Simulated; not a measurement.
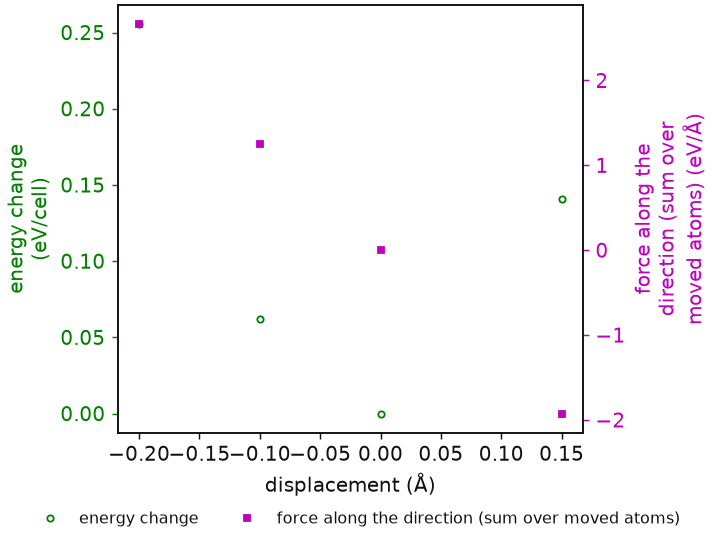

The picture above shows the energy change and force along the direction (sum over moved atoms) against displacement for SnSe, space group Pnma (No. 62).

The given structure:
```
CELL_PARAMETERS angstrom
11.79417 0.00000 0.00000
0.00000 4.20701 0.00000
0.00000 0.00000 4.56710
ATOMIC_POSITIONS crystal
Sn 0.12148 0.25000 0.11646
Sn 0.87852 0.75000 0.88354
Sn 0.37852 0.75000 0.61646
Sn 0.62148 0.25000 0.38354
Se 0.85488 0.25000 0.47633
Se 0.14512 0.75000 0.52367
Se 0.64512 0.75000 0.97633
Se 0.35488 0.25000 0.02367
```

Calculation: all atoms of one element of a crystal moved along a line, all else fixed, by plane-wave density functional theory with PAW datasets, free energies less that of the undisturbed cell; scalar-relativistic. Level: PBE, no spin polarisation.

```tsv
setting	value
wave cutoff	420 eV
k mesh	4×6×6
occupations	Gaussian
smearing width	0.05 eV
k shift	(0, 0, 0) (mesh steps)
start	relaxed
moved element	Se
direction	(-0.9883, 0, -0.1522) (Cartesian unit vector)
```

> Is the starting structure at a minimum along this coordinate?

Yes: the energy rises on both sides of the starting structure, which is therefore a minimum along this path.

> How does the force along the direction (sum over moved atoms) vary with displacement?

It falls from 2.66 eV/Å at displacement −0.20 Å to −1.93 eV/Å at 0.15 Å, and changes sign near 0.00 Å.

The computed values:

```csv
displacement (Å),energy change (eV/cell),force along the direction (sum over moved atoms) (eV/Å)
-0.20,0.2554,2.66
-0.10,0.0619,1.25
0.00,0.0000,0.00
0.15,0.1411,-1.93
```

Run times: 4 of the runs behind this (PBE single point; inputs of 8 atoms) took 33 to 50 s of wall time each, on 2 threads of Arm Neoverse V1. Launch command: `dft run input.yaml --threads 2 --pin off --max-ram 5120MiB --backend cpu --events-out ev --progress --plain --runs-dir out`. The hosts were shared, and the program was a development build.
